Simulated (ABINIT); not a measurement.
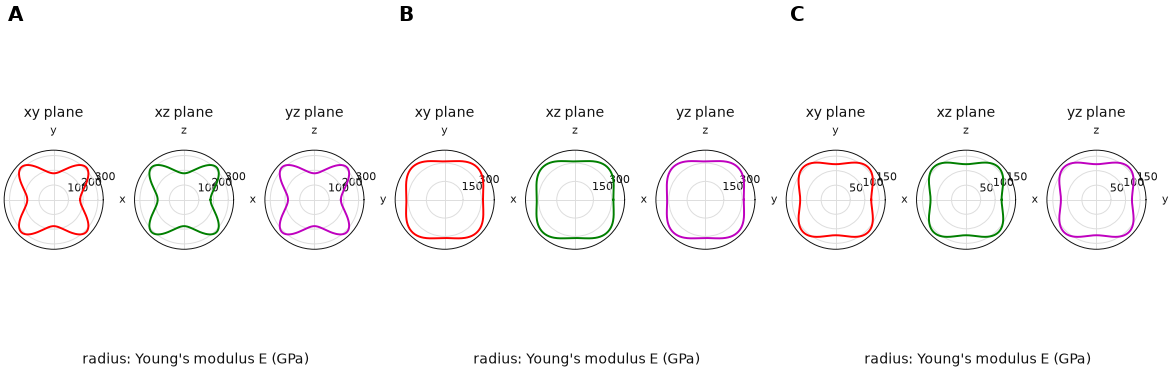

Each panel shows the Young's modulus as a function of direction in the xy, xz and yz planes for one of these solids: AlN, F-43m (No. 216), 10.7 Å³/atom; BP, F-43m (No. 216), 11.8 Å³/atom; Si, Fd-3m (No. 227), 20.5 Å³/atom.

Computed with ABINIT 10.8.3: plane-wave DFT, no spin polarisation; elastic constants in Voigt order on the axes of the given cell. Level: PBE.

Which panel belongs to which solid?

Answer. A is AlN (E along x, y, z: 179, 179, 179 GPa); B is BP (E along x, y, z: 313, 313, 313 GPa); C is Si (E along x, y, z: 122, 122, 122 GPa).

Time and hardware: 3 timed runs behind this (PBE elastic-constant) took 5.7 to 14 min of wall time each, on one thread of Intel Xeon Platinum 8259CL (Skylake/Cascade Lake) or Intel Xeon at 2.7 GHz. Shared hosts.
